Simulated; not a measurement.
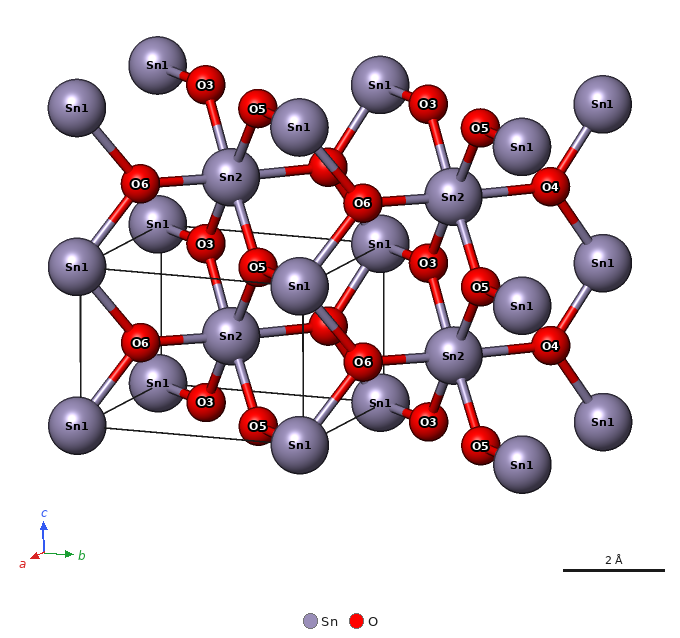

Figure 1. The input geometry of the first run (ball-and-stick view of the cell of the calculation, repeated 1 × 2 × 2, seen slightly off an axis; atoms are numbered from 1 in the order of the input). An atom can appear more than once, as a periodic image.

# SnO2: a changed input and its effect

System: SnO2 (P1, 6 atoms in the cell).
Method of the first run: DFT r2SCAN, scalar-relativistic, plane waves, PAW, no spin polarisation.

The structure derives from an entry of the Crystallography Open Database. Text and figures count atoms from 1; the logs count them from 0 in places.

**Input file, the first run**
```yaml
crystal:
  lattice:
    - [4.7104878839, 0.0348630791, 0.0087486343]
    - [0.0348630791, 4.7191562378, -0.0348067327]
    - [0.0058844393, -0.0234114374, 3.2115408268]
  atoms:
    - { symbol: Sn, position: [-0.0032920666, -0.0161033315, -0.001775608] }
    - { symbol: Sn, position: [0.5015410818, 0.4954415609, 0.4923648724] }
    - { symbol: O, position: [0.3075640707, 0.3128539863, 0.0001162438] }
    - { symbol: O, position: [0.1903990606, 0.8192469389, 0.5116512757] }
    - { symbol: O, position: [0.7043865579, 0.691188783, 0.0032297137] }
    - { symbol: O, position: [0.7994012957, 0.1973720624, 0.4944135025] }
basis:
  ecutwfc: 500
kpoints:
  mp_grid: { grid: [6, 6, 8] }
hamiltonian:
  xc: r2scan
scf:
  occupations: { method: gaussian, width: 0.05 }
output:
  forces: true
  stress: true
  eigenvalues: true
```

Launched with:
```bash
dft run input.yaml --threads 2 --pin off --max-ram 5120MiB --backend cpu --events-out ev --progress --plain --runs-dir out
```

Hardware: 2 threads of Arm Neoverse V1, 24 GiB of memory available, shared host.

**Output, shortened to warnings, some set-up lines, iterations and results (the first run)**
```
Basis set: ecut = 500 eV, 1829 PW (Γ), exchange–correlation on 144×144×96 points (64 copies of the dense FFT grid, shifted against one another)
Symmetry: 1 space group operations
k-points: 148 of 288 (time reversal used)
Initial density: superposition of atomic densities (neutral atoms: chi_scale 0, normalization atom), corrected by the library's trained network
[...]
SCF iter   1: F=—  HF=-14352.049639 eV  |F-HF|=—  |Δ(HF+E_count)|=         —  Δρ=1.04e-2  dr2=5.65e-2  dr2_τ=2.88e-1  ethr=1.77e-3  ⟨swp⟩=6.1  Hψ=20818  notcnv=0  defer=20
SCF iter   2: F=—  HF=-14352.159321 eV  |F-HF|=—  |Δ(HF+E_count)|=   1.10e-1  Δρ=6.16e-3  dr2=1.49e-2  dr2_τ=1.01e-3  ethr=1.09e-4  ⟨swp⟩=2.0  Hψ=8924  notcnv=0  defer=253
SCF iter   3: F=—  HF=-14352.158497 eV  |F-HF|=—  |Δ(HF+E_count)|=   8.24e-4  Δρ=9.55e-4  dr2=5.63e-4  dr2_τ=1.13e-4  ethr=2.87e-5  ⟨swp⟩=1.0  Hψ=4483  notcnv=0  defer=105
SCF iter   4: F=—  HF=-14352.158569 eV  |F-HF|=—  |Δ(HF+E_count)|=   7.13e-5  Δρ=4.39e-4  dr2=9.95e-5  dr2_τ=1.74e-5  ethr=1.08e-6  ⟨swp⟩=2.0  Hψ=6703  notcnv=0  defer=105
SCF iter   5: F=—  HF=-14352.158557 eV  |F-HF|=—  |Δ(HF+E_count)|=   1.14e-5  Δρ=1.19e-4  dr2=7.99e-6  dr2_τ=1.06e-6  ethr=1.91e-7  ⟨swp⟩=2.0  Hψ=6192  notcnv=0  defer=105
SCF iter   6: F=—  HF=-14352.158560 eV  |F-HF|=—  |Δ(HF+E_count)|=   2.92e-6  Δρ=4.56e-5  dr2=1.48e-6  dr2_τ=1.31e-7  ethr=1.54e-8  ⟨swp⟩=2.0  Hψ=6264  notcnv=0  defer=105
SCF iter   7: F=—  HF=-14352.158560 eV  |F-HF|=—  |Δ(HF+E_count)|=   2.39e-7  Δρ=1.31e-5  dr2=1.03e-7  dr2_τ=1.38e-8  ethr=2.84e-9  ⟨swp⟩=2.0  Hψ=6503  notcnv=0  defer=105
SCF iter   8: F=-14352.158560 eV  HF=-14352.158560 eV  |F-HF|=4.13e-8  |Δ(HF+E_count)|=   2.06e-8  Δρ=8.98e-6  dr2=5.67e-8  dr2_τ=4.33e-9  ethr=1.92e-10  ⟨swp⟩=8.8  Hψ=19391  …
SCF 1 converged in 8 iterations: F = -14352.158560 eV  dr2 = 5.67e-8
SCF converged after 8 iterations
Free energy (F): -14352.158560 eV
Harris-Foulkes:  -14352.158560 eV  (|F-HF|=4.13e-8)
Internal energy: -14352.158560 eV  (E = F + TS)
E sigma→0 (E₀):  -14352.158560 eV
Fermi energy:    10.093592 eV
--- Per-component energies (eV) ---
  E_band       = -152.504360
  E_kinetic    = 1088.594438
  E_local      = -2858.031807  (includes V_loc(G=0)·N_el)
  E_nonlocal   = 132.013217
  E_hartree    = 1493.743087
  E_xc         = -1036.547997
  E_vxc        = -623.642727  (∫ρ·V_xc dr)
  E_paw        = -8986.879688  (= ΣΔE_a)
  E_vpaw       = -918.224459  (= ΣTr[D̂ρ^β])
  E_aug_tail   = 0.004050  (compensation charges beyond the density's cutoff)
  E_vtau       = 39.291396  (kinetic-family band-sum trace: ∫τ·v_τ [+ j·A + Jᵃ·Aᵃ] dr)
  E_ewald      = -4186.396737
  E_core_change = 1.342876  (= ΣΔE_core)
  E_smearing   = -0.000000  (= −TS)
  E_closure    = 0.000000  (closes the sum)
  Σ components = -14352.158560   (vs F -14352.158560, Δ=0.00e0)
--- Forces (eV/Å), atoms counted from 1 ---
  atom   1  Sn     0.02660568     2.55890530     0.73483121
  atom   2  Sn    -0.52452267     0.63461598     0.59887382
  atom   3  O     -0.71299009    -0.43935276    -0.31636960
  atom   4  O      1.36239905    -1.21982228    -0.99532872
  atom   5  O     -1.02805148    -0.61865930    -0.21791457
  atom   6  O      0.87655480    -0.91568442     0.19589374
  max |Σ_I F_I| component: 1.41e-5 eV/Å
--- Stress (GPa, compression-positive) ---
        6.278079      -2.428825      -1.512865
       -2.428825       5.372617       2.667939
       -1.512863       2.667937       3.698110
  P = ⅓ Tr σ = 5.1163 GPa (51.163 kbar)
```

The input of the second run differs as follows (lines with − go, lines with + come):
```diff
-    - [4.7104878839, 0.0348630791, 0.0087486343]
-    - [0.0348630791, 4.7191562378, -0.0348067327]
-    - [0.0058844393, -0.0234114374, 3.2115408268]
+    - [4.73735, 0.0, 0.0]
+    - [0.0, 4.73735, 0.0]
+    - [0.0, 0.0, 3.1864]
-    - { symbol: Sn, position: [-0.0032920666, -0.0161033315, -0.001775608] }
-    - { symbol: Sn, position: [0.5015410818, 0.4954415609, 0.4923648724] }
-    - { symbol: O, position: [0.3075640707, 0.3128539863, 0.0001162438] }
-    - { symbol: O, position: [0.1903990606, 0.8192469389, 0.5116512757] }
-    - { symbol: O, position: [0.7043865579, 0.691188783, 0.0032297137] }
-    - { symbol: O, position: [0.7994012957, 0.1973720624, 0.4944135025] }
+    - { symbol: Sn, position: [-0.0077281813, 0.0008249824, -0.0008342746] }
+    - { symbol: Sn, position: [0.5100180777, 0.5005698134, 0.4919127041] }
+    - { symbol: O, position: [0.2948596595, 0.2951039379, -0.0049263583] }
+    - { symbol: O, position: [0.2022876487, 0.8037699259, 0.4995533946] }
+    - { symbol: O, position: [0.7025554924, 0.6975660909, 0.0010149697] }
+    - { symbol: O, position: [0.798007303, 0.2021652495, 0.5132795645] }
```

Predict how the results change.

With the same functional and potentials, the second run lies 8.1 meV per atom lower. The gap on the mesh goes from 1.92 to 1.67 eV. The pressure goes from 5.12 to 2.75 GPa. The largest force goes from 2.662 to 2.015 eV/Å. The volume per atom goes from 11.90 to 11.92 Å³. The number of SCF iterations is the same. The plane waves at Γ go from 1829 to 1835.

**Output, shortened to warnings, some set-up lines, iterations and results (the second run)**
```
Basis set: ecut = 500 eV, 1835 PW (Γ), exchange–correlation on 144×144×96 points (64 copies of the dense FFT grid, shifted against one another)
Symmetry: 1 space group operations
k-points: 148 of 288 (time reversal used)
Initial density: superposition of atomic densities (neutral atoms: chi_scale 0, normalization atom), corrected by the library's trained network
[...]
SCF iter   1: F=—  HF=-14352.102910 eV  |F-HF|=—  |Δ(HF+E_count)|=         —  Δρ=1.02e-2  dr2=5.41e-2  dr2_τ=2.78e-1  ethr=1.77e-3  ⟨swp⟩=5.9  Hψ=20719  notcnv=0  defer=21
SCF iter   2: F=—  HF=-14352.207922 eV  |F-HF|=—  |Δ(HF+E_count)|=   1.05e-1  Δρ=6.11e-3  dr2=1.48e-2  dr2_τ=9.67e-4  ethr=1.04e-4  ⟨swp⟩=2.0  Hψ=8919  notcnv=0  defer=261
SCF iter   3: F=—  HF=-14352.207002 eV  |F-HF|=—  |Δ(HF+E_count)|=   9.20e-4  Δρ=9.29e-4  dr2=5.55e-4  dr2_τ=1.20e-4  ethr=2.85e-5  ⟨swp⟩=1.0  Hψ=4515  notcnv=0  defer=113
SCF iter   4: F=—  HF=-14352.207073 eV  |F-HF|=—  |Δ(HF+E_count)|=   7.14e-5  Δρ=4.44e-4  dr2=1.02e-4  dr2_τ=1.79e-5  ethr=1.07e-6  ⟨swp⟩=2.0  Hψ=6727  notcnv=0  defer=113
SCF iter   5: F=—  HF=-14352.207062 eV  |F-HF|=—  |Δ(HF+E_count)|=   1.13e-5  Δρ=1.09e-4  dr2=7.15e-6  dr2_τ=8.69e-7  ethr=1.96e-7  ⟨swp⟩=2.0  Hψ=6106  notcnv=0  defer=113
SCF iter   6: F=—  HF=-14352.207065 eV  |F-HF|=—  |Δ(HF+E_count)|=   3.16e-6  Δρ=3.56e-5  dr2=1.02e-6  dr2_τ=6.20e-8  ethr=1.38e-8  ⟨swp⟩=2.0  Hψ=6310  notcnv=0  defer=113
SCF iter   7: F=—  HF=-14352.207065 eV  |F-HF|=—  |Δ(HF+E_count)|=   1.01e-7  Δρ=1.31e-5  dr2=1.29e-7  dr2_τ=1.01e-8  ethr=1.96e-9  ⟨swp⟩=2.5  Hψ=7561  notcnv=0  defer=113
SCF iter   8: F=-14352.207065 eV  HF=-14352.207065 eV  |F-HF|=7.29e-9  |Δ(HF+E_count)|=   3.31e-8  Δρ=4.42e-6  dr2=1.46e-8  dr2_τ=4.92e-10  ethr=1.92e-10  ⟨swp⟩=8.7  Hψ=17520 …
SCF 1 converged in 8 iterations: F = -14352.207065 eV  dr2 = 1.46e-8
SCF converged after 8 iterations
Free energy (F): -14352.207065 eV
Harris-Foulkes:  -14352.207065 eV  (|F-HF|=7.29e-9)
Internal energy: -14352.207065 eV  (E = F + TS)
E sigma→0 (E₀):  -14352.207065 eV
Fermi energy:    10.041776 eV
--- Per-component energies (eV) ---
  E_band       = -155.219243
  E_kinetic    = 1087.251121
  E_local      = -2843.618965  (includes V_loc(G=0)·N_el)
  E_nonlocal   = 131.845051
  E_hartree    = 1485.586495
  E_xc         = -1036.178852
  E_vxc        = -623.139907  (∫ρ·V_xc dr)
  E_paw        = -8986.710173  (= ΣΔE_a)
  E_vpaw       = -918.017586  (= ΣTr[D̂ρ^β])
  E_aug_tail   = 0.003954  (compensation charges beyond the density's cutoff)
  E_vtau       = 39.280628  (kinetic-family band-sum trace: ∫τ·v_τ [+ j·A + Jᵃ·Aᵃ] dr)
  E_ewald      = -4191.728572
  E_core_change = 1.342876  (= ΣΔE_core)
  E_smearing   = -0.000000  (= −TS)
  E_closure    = -0.000000  (closes the sum)
  Σ components = -14352.207065   (vs F -14352.207065, Δ=0.00e0)
--- Forces (eV/Å), atoms counted from 1 ---
  atom   1  Sn     1.19065095    -0.05162781     0.40147699
  atom   2  Sn    -1.98343435     0.09130200     0.34405158
  atom   3  O      1.25186173     1.24426934     0.08541140
  atom   4  O     -0.58150213     0.31364828    -0.04295372
  atom   5  O     -0.63433129    -0.61561827    -0.21654275
  atom   6  O      0.75675626    -0.98196455    -0.57144785
  max |Σ_I F_I| component: 8.99e-6 eV/Å
--- Stress (GPa, compression-positive) ---
        2.791122       0.192459       0.253076
        0.192460       3.757920      -1.018096
        0.253076      -1.018095       1.710354
  P = ⅓ Tr σ = 2.7531 GPa (27.531 kbar)
```

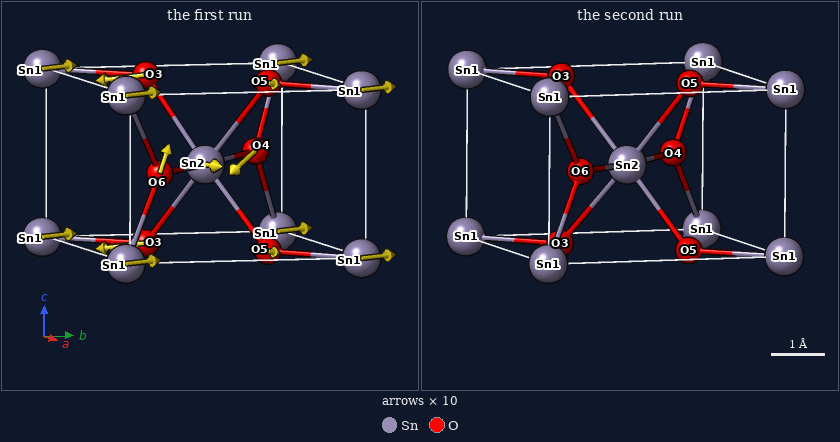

Figure 2. The two input geometries at one scale (ball-and-stick view of the cell of the calculation, seen slightly off an axis). The yellow arrows on the first give the shifts of the atoms relative to the cell, with their mean removed, magnified 10 times. The largest moves relative to the cell, 0.10 Å, are those of O3 and O4. By element the largest moves are O 0.10 Å, Sn 0.08 Å. (The mean shift of all atoms is removed.) The volume changes by +0.2 %, with a 4.711 → 4.737 Å (+0.6 %), b 4.719 → 4.737 Å (+0.4 %), c 3.212 → 3.186 Å (−0.8 %), α 90.8° → 90.0°, β 89.8° → 90.0°, γ 89.2° → 90.0°. Among the contacts that change: Sn1–O3 2.150 → 2.000 Å, Sn1–O4 1.952 → 2.097 Å, Sn2–O3 2.018 → 2.120 Å, Sn1–O6 2.128 → 2.038 Å.

**The two runs side by side**

```tsv
quantity	the first run	the second run
outcome	converged	converged
free energy per atom (eV)	−2392.0264	−2392.0345
gap on the mesh (eV)	1.92	1.67
pressure (GPa)	5.12	2.75
volume per atom (Å³)	11.90	11.92
largest force (eV/Å)	2.662	2.015
SCF iterations	8	8
irreducible k-points	148	148
plane waves at Γ	1829	1835
wall time (shared host)	43 s	41 s
```

For the first run: The cell is under a pressure of 5.1 GPa at this level, so it is not at its volume of zero pressure.
